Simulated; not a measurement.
A series of calculations on Si2W

## 1. Vibrations

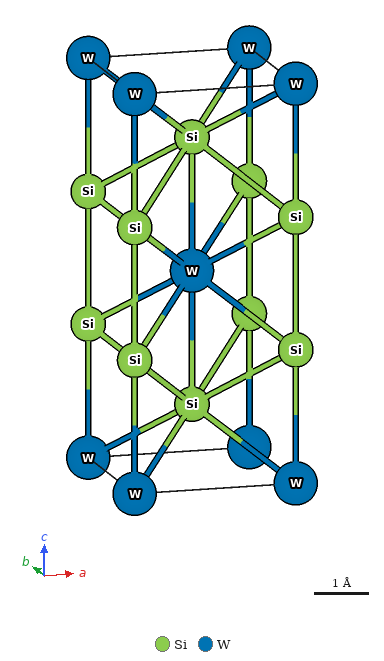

Phonons of crystalline Si₂W relaxed at 8 GPa, space group I4/mmm (No. 139), at the zone centre. Style: ball-and-stick. Shown: the conventional cell (2 times the calculation's cell), slightly off an axis. Lengths and directions refer to the drawn axes.

The calculation used DFT LDA, scalar-relativistic, plane waves, PAW. Set-up: plane-wave cutoff 420 eV; k-point mesh 18 × 18 × 18; occupations fermi dirac; smearing width 0.15 eV; target pressure 8 GPa; no spin polarisation.

The frequencies depend somewhat on the k-mesh and the smearing.

Question: List the optical modes.

Answer: The calculation's cell holds 3 atoms, so there are 6 optical modes, in 4 levels. The optical modes span E_u + A₂u + E_g + A₁g. No level is unstable.

```tsv
level	symmetry	frequency (cm⁻¹)	activity
1	E_u	282	infrared-active
2	A₂u	327	infrared-active
3	E_g	362	Raman-active
4	A₁g	467	Raman-active
```

In this calculation the crystal has no gap, so free carriers would screen its infrared response.

The displacement patterns (one member of each degenerate set):

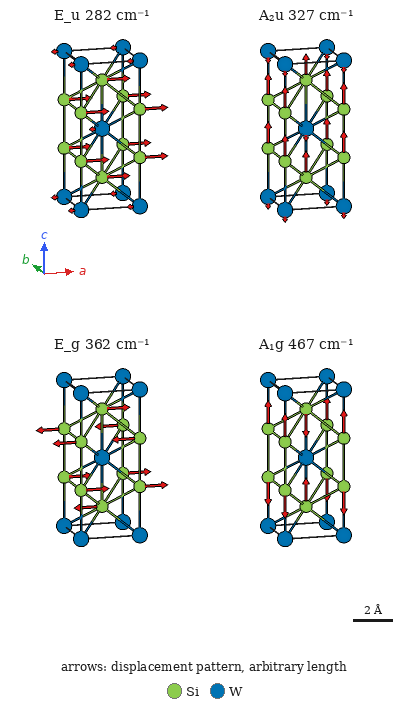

## 2. One mode

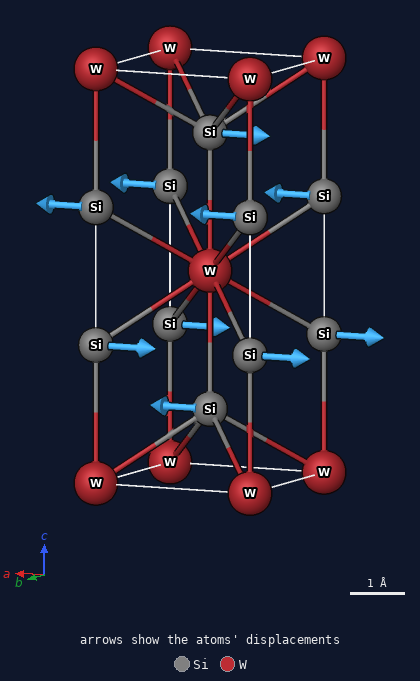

One vibrational mode of a crystal of Si2W relaxed at 11 GPa at the zone centre. The blue arrows are the displacements of the atoms (eigenvector over the root of the mass), of arbitrary overall length and sign. The picture is a ball-and-stick view of the conventional cell (2 times the calculation's cell), seen from a free direction. Lengths and directions refer to the drawn axes.

All numbers below come from an electronic-structure code, DFT PBE, scalar-relativistic, plane waves, PAW. Set-up: plane-wave cutoff 420 eV; k-point mesh 18 × 18 × 18; occupations fermi dirac; smearing width 0.15 eV; target pressure 11 GPa; no spin polarisation.

The frequencies depend somewhat on the k-mesh and the smearing.

Q: Describe the mode and give its frequency.

A: This is the E_g mode (doubly degenerate; one member of the set is drawn) at 10.7 THz, optical level 3 of 4, counted from below, Raman-active by symmetry. The W atoms stay at rest; atoms of one kind move against one another, with no net shift of their sublattice.

## 3. One mode

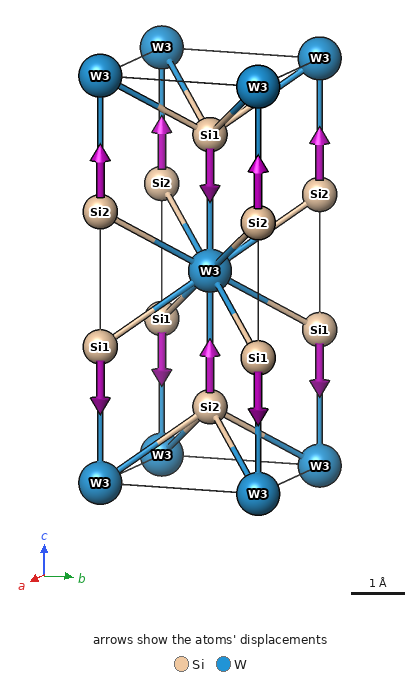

One vibrational mode of crystalline Si$_{2}$W relaxed at 5 GPa at the zone centre. Displacements are drawn as purple arrows; their common scale and sign are arbitrary. A ball-and-stick model of the conventional cell (2 times the calculation's cell), seen slightly off an axis. Lengths and directions refer to the drawn axes.

These are results of DFT PBE, scalar-relativistic, plane waves, PAW, not measurements. Settings: plane-wave cutoff 420 eV; k-point mesh 18 × 18 × 18; occupations fermi dirac; smearing width 0.15 eV; target pressure 5 GPa; no spin polarisation.

The frequencies depend somewhat on the k-mesh and the smearing.

Give the symmetry, activity and frequency of this mode.

Answer. This is the A₁g mode at 13.4 THz, the highest optical level, Raman-active by symmetry. The W atoms stay at rest; all motion is along c; atoms of one kind move against one another, with no net shift of their sublattice; it stretches short Si–W bonds (2.61 Å).

## 4. Softest mode

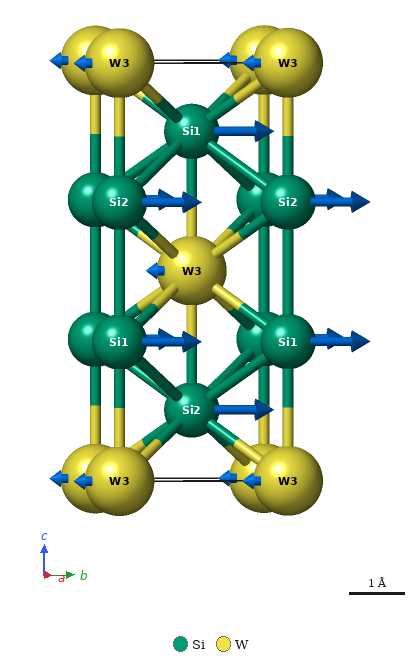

The lowest optical mode of crystalline Si2W relaxed at 22 GPa, space group I4/mmm (No. 139), at the zone centre. Displacements are drawn as blue arrows; their common scale and sign are arbitrary. A ball-and-stick model of the conventional cell (2 times the calculation's cell), seen from a free direction. Lengths and directions refer to the drawn axes.

Computed with DFT PBE, scalar-relativistic, plane waves, PAW.

Input file:
```yaml
crystal:
  lattice:
    - [-1.5662889642, 1.5662889642, 3.8431137768]
    - [1.5662889642, -1.5662889642, 3.8431137768]
    - [1.5662889642, 1.5662889642, -3.8431137768]
  atoms:
    - { symbol: Si, position: [0.3331693394, 0.3331693394, 0.0] }
    - { symbol: Si, position: [0.6668306606, 0.6668306606, 0.0] }
    - { symbol: W, position: [0.0, 0.0, 0.0] }
basis:
  ecutwfc: 420
kpoints:
  mp_grid: { grid: [18, 18, 18] }
hamiltonian:
  xc: pbe
scf:
  occupations: { method: fermi_dirac, width: 0.15 }
output:
  eigenvalues: true
phonons:
  method: dfpt
  eigenvectors: true
```

Launched with:
```bash
dft run input.yaml --threads 1 --pin off --max-ram 3072MiB --backend cpu --events-out ev --progress --plain --runs-dir out
```

The frequencies depend somewhat on the k-mesh and the smearing.

Is this crystal at a minimum with respect to the drawn distortion?

Answer. Yes: this softest mode has a real frequency, and so have all others here. That speaks for this wave vector alone: the rest of the zone isn't judged here. This is the E_u mode (doubly degenerate; one member of the set is drawn) at 298 cm⁻¹, the lowest optical level, infrared-active by symmetry. The Si sublattice moves against the W sublattice, along b; the kinetic energy is shared as Si 77 %, W 23 %. In this calculation the crystal has no gap, so free carriers would screen its infrared response.

Wall times: LDA phonon run, 4.4 min; PBE phonon run (3 runs), 3.9 to 4.4 min each. They ran on one thread of Intel Xeon Platinum 8259CL (Skylake/Cascade Lake). This isn't a like-for-like benchmark. The hosts were shared, so the times are rough. The program was a development build.
